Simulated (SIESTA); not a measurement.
System: TaS₂, space group P6_3/mmc (No. 194).

Starting cell:
```xyz
6
Lattice="3.3385 0.0000 0.0000 -1.6693 2.8912 0.0000 0.0000 0.0000 12.5511" Properties=species:S:1:pos:R:3 pbc="T T T"
Ta    0.0000    0.0000    9.4133
Ta    0.0000    0.0000    3.1378
S     0.0000    1.9275    4.6874
S     1.6693    0.9637   10.9630
S     1.6693    0.9637    7.8637
S     0.0000    1.9275    1.5881
```

Calculation (SIESTA 5.4.2): DFT in numerical atomic orbitals with pseudopotentials, no spin polarisation; energies at scaled volumes of the given cell, shape and fractions fixed, counted from the fit's minimum, third-order Birch-Murnaghan fit. Level: AM05.

- k mesh: 9×9×3
- occupations: Fermi–Dirac
- smearing width: 0.05 eV
- potentials: PseudoDojo 0.4 standard, converted to PSML
- program settings: basis DZP, mesh cutoff 800 Ry

What does the calculation give for the energy against volume? The volume takes the values 18.98, 19.38, 19.79, 20.19, 20.60, 21.00, 21.40 Å³/atom.

A third-order Birch–Murnaghan fit gives V0 = 19.92 Å³/atom, B0 = 132 GPa and B′ = 4.3. The energy is 19.84 meV/atom at volume 18.98 Å³/atom and 39.84 meV/atom at 21.40 Å³/atom; the lowest computed point is at volume 19.79 Å³/atom (0.37 meV/atom).

```tsv
volume (Å³/atom)	energy (meV/atom)
18.98	19.84
19.38	6.23
19.79	0.37
20.19	1.46
20.60	8.84
21.00	21.84
21.40	39.84
```

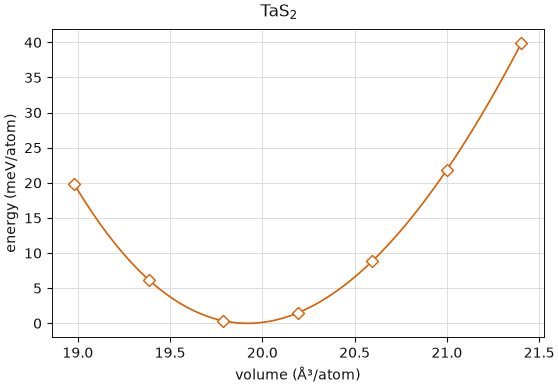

Caveats: short basis over semicore shells; shape and atomic fractions are frozen while scaling, which makes layered, chain and framework solids too stiff.

The AM05 equation of state behind this (6 atoms in its input) took 9 min of wall time on one thread of Arm Neoverse V2. The host was shared with other jobs, which can slow a run.
